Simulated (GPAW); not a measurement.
Misses of the computed bulk modulus against measured values for 6 crystals, in order of the measured value (148 to 443 GPa). Calculated with GPAW for static lattices; spin-orbit coupling is off unless named.

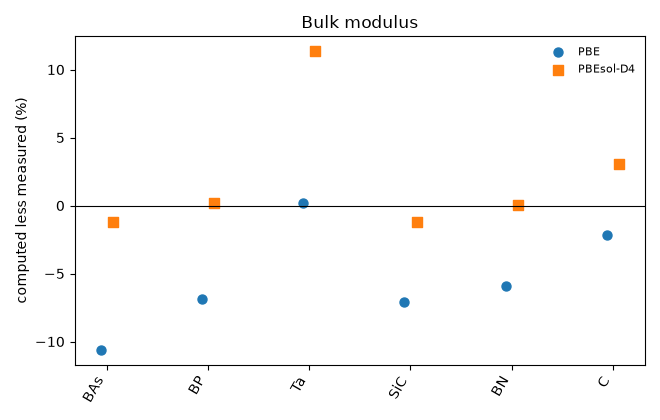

> Read the plot: how do the levels err?

PBEsol-D4 lies closest. Mean absolute errors: PBEsol-D4 2.9, PBE 5.5 %; mean signed errors: PBE -5.4, PBEsol-D4 +2.0. The worst miss is PBEsol-D4 on Ta (+11.3). Measured values as reported or quoted in arxiv:1911.11281, doi:10.1063/1.5116025; arxiv:1208.3664; arxiv:1901.06272; arxiv:1808.08201; arxiv:1701.05631; arxiv:1910.08312.

Run times: 12 timed runs behind this needed 52 s to 1.9 min of wall time each (median 98 s), on one thread of various Arm Neoverse and Intel Xeon processors. The hosts were shared with other jobs.
